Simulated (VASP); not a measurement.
System: MgB₂, space group P6/mmm (No. 191).

Starting cell:
```xyz
3
Lattice="3.0679 0.0000 0.0000 -1.5340 2.6569 0.0000 0.0000 0.0000 3.5361" Properties=species:S:1:pos:R:3 pbc="T T T"
Mg    0.0000    0.0000    0.0000
B     1.5340    0.8856    1.7680
B     0.0000    1.7713    1.7680
```

Computed with VASP 6.6.1: plane-wave DFT, no spin polarisation; elastic constants in Voigt order on the axes of the given cell. Level: PBE.

- k mesh: 7×7×6
- occupations: Gaussian
- smearing width: 0.02 eV
- potentials: VASP PAW PBE potentials, recommended
- wave cutoff: 600 eV
- read at: relaxed cell

The cell shown is the relaxed one, at which the result was read.

Describe the result: the Young's modulus as a surface whose radius and colour give its value in each direction.

Over all directions E runs from 216 to 438 GPa, a ratio of 2.0. E is 438 GPa along x, 438 GPa along y and 262 GPa along z, and 243 GPa along the body diagonal x + y + z. The Hill averages are K = 150 GPa and G = 130 GPa; K/G = 1.15.

Stiffness matrix C (GPa), Voigt order:
```tsv
	xx	yy	zz	yz	xz	xy
xx	445.7	38.5	36.6	0.0	0.0	0.0
yy	38.5	445.7	36.6	0.0	0.0	0.0
zz	36.6	36.6	267.8	0.0	0.0	0.0
yz	0.0	0.0	0.0	79.1	0.0	0.0
xz	0.0	0.0	0.0	0.0	79.1	0.0
xy	0.0	0.0	0.0	0.0	0.0	203.6
```

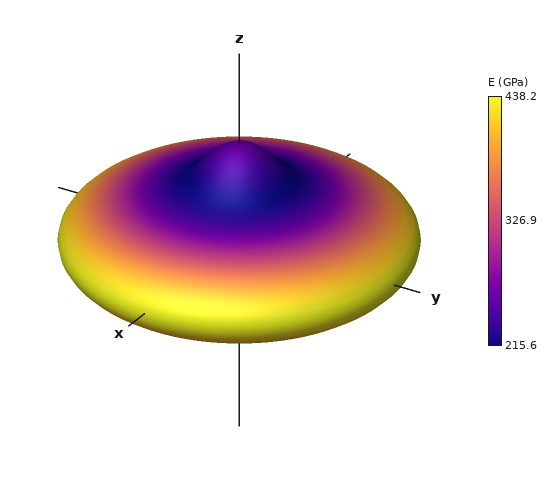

Cost: the PBE elastic-constant run behind this (3 atoms in its input) took 3.3 min (wall time) on one MPI rank of Intel Xeon 6975P-C (Granite Rapids). Launch command: `mpirun -np 1 vasp_std > vasp.out`. The host was shared with other jobs.
